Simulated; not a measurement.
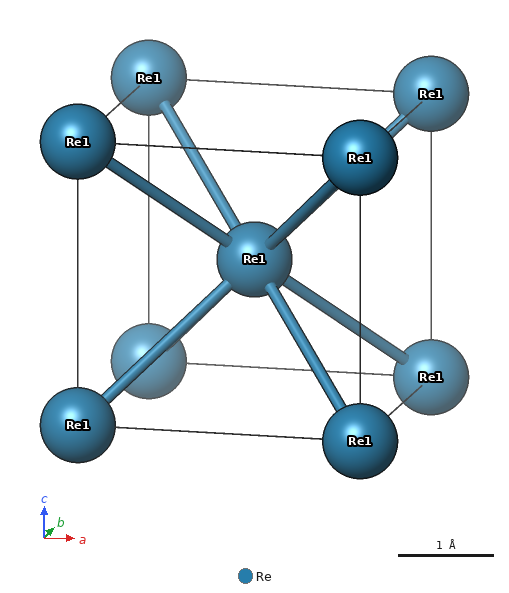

This is a symmetric starting cell of Re (made from another compound by putting Re in place of W). Style: ball-and-stick. Shown: the conventional cell (2 times the calculation's cell), slightly off an axis. Lengths and directions refer to the drawn axes.

Computed with DFT PBE, scalar-relativistic, plane waves, PAW. (plane-wave cutoff 420 eV; k-point mesh 20 × 20 × 20; occupations gaussian; smearing width 0.1 eV; no spin polarisation)

Now this is done to it. All lengths are scaled by −2.5 % (volume −7.4 %), the atoms keeping their fractional coordinates. No relaxation follows. The starting cell wasn't computed here and needn't be at equilibrium, so the pressure needn't be due to the change alone.

Predict the response.

Near-neighbour distances before and after: Re–Re 2.654 → 2.587 Å. The space group stays Im-3m (No. 229). The pressure is 58.3 GPa (not all of it need come from the change, since the unchanged cell can be under pressure at this level too). All forces vanish by symmetry.

Drawn alike, the variant:

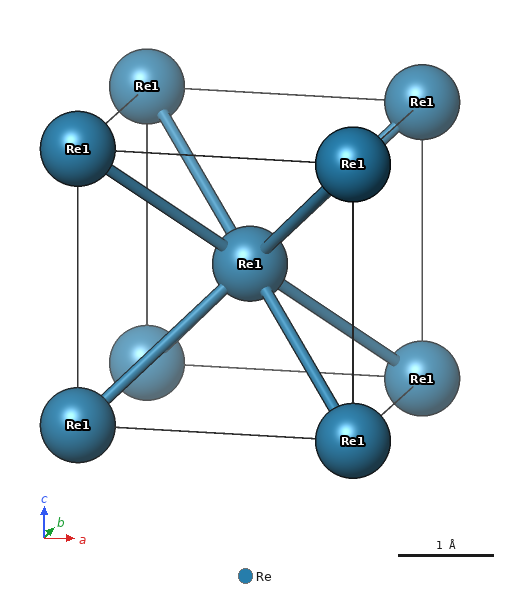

The PBE single point behind this took 4.9 s on one thread (processor not recorded). The program was a development build.
